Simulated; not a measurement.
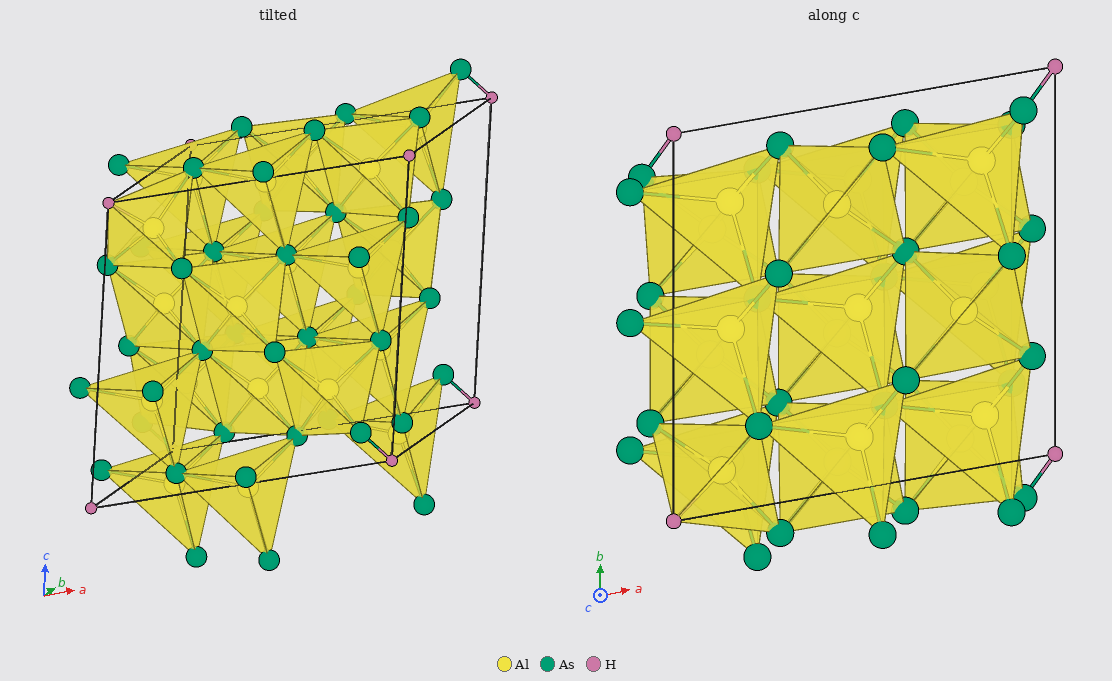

A polyhedral rendering, viewed slightly off an axis and along the c axis. Lines trace the edges of the simulation cell. Some neighbours outside the box are added. Cell: a = 9.649 Å, b = 9.649 Å, c = 9.649 Å, α = 77.85°, β = 77.85°, γ = 77.85°.

What is this?

- The formula is Al18As18H.
- Space group: P1, with no symmetry beyond the lattice.
- One cell contains 18 Al, 18 As, 1 H, 37 atoms in all.
- Each H atom is coordinated by one Al and one As (about 1.8 Å to Al, 1.6 Å to As).
- The bonds build a three-dimensional framework.

Starting structure: a structure listed in the Materials Project, repeated into a supercell with a point defect put in. The atoms were relaxed in a fixed cell with the program, DFT PBE, scalar-relativistic, plane waves, PAW.

Run time: the PBE relaxation behind this (37 atoms in its input) took 8.6 min (wall time) on 4 threads of Arm Neoverse V2, with a peak memory of 3.1 GiB. The host was shared, and the program was a development build.
